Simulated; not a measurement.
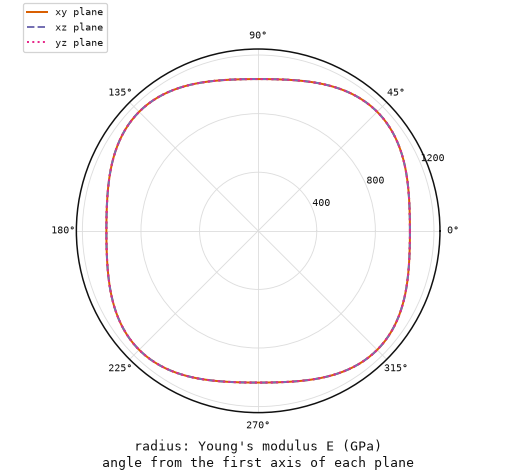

The plot gives the computed Young's modulus as a function of direction in the xy, xz and yz planes for C, space group Fd-3m (No. 227).

Structure:
```yaml
crystal:
  lattice:
    - [0.00000, 1.78173, 1.78173]
    - [1.78173, 0.00000, 1.78173]
    - [1.78173, 1.78173, 0.00000]
  atoms:
    - { symbol: C, position: [0.50000, 0.50000, 0.50000] }
    - { symbol: C, position: [0.75000, 0.75000, 0.75000] }
```

Method: elastic stress-strain coefficients at zero temperature from small strains of the given cell, Voigt order xx yy zz yz xz xy, Cartesian axes of the cell vectors; plane waves with PAW datasets, Γ-centred k mesh. Level: PBE, no spin polarisation.

wave cutoff 420 eV; k mesh 12×12×12; occupations fixed; ions relaxed; strain amplitude 0.002.

This calculation gives: bulk modulus 443.9 GPa, shear modulus 524.1 GPa, least Young's modulus over all directions 1036.2 GPa and largest 1192.4 GPa.

Now the cell is compressed by 1.1 % in volume, to 5.59 Å³/atom. Predict the effect.

The bulk modulus rises from 443.9 to 460.8 GPa (+3.8 %), the shear modulus rises from 524.1 to 534.0 GPa (+1.9 %), the least Young's modulus over all directions rises from 1036.2 to 1054.4 GPa (+1.8 %) and the largest rises from 1192.4 to 1226.3 GPa (+2.8 %). The shift of the bulk modulus amounts to a pressure derivative K′ = −d ln K/d ln V of 3.38.

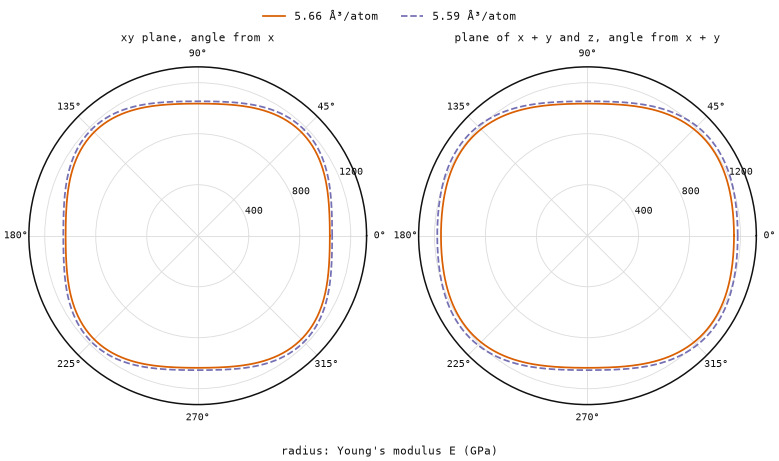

The two results together.

Timing: two timed runs behind this (PBE elastic-constant; inputs of 2 atoms) took 5.5 s of wall time each, on one thread of Intel Xeon 6975P-C (Granite Rapids). Launch command: `dft run input.yaml --threads 1 --pin off --max-ram 3072MiB --backend cpu --events-out ev --progress --plain --runs-dir out`. The hosts were shared, so the times are rough. The program was a development build.
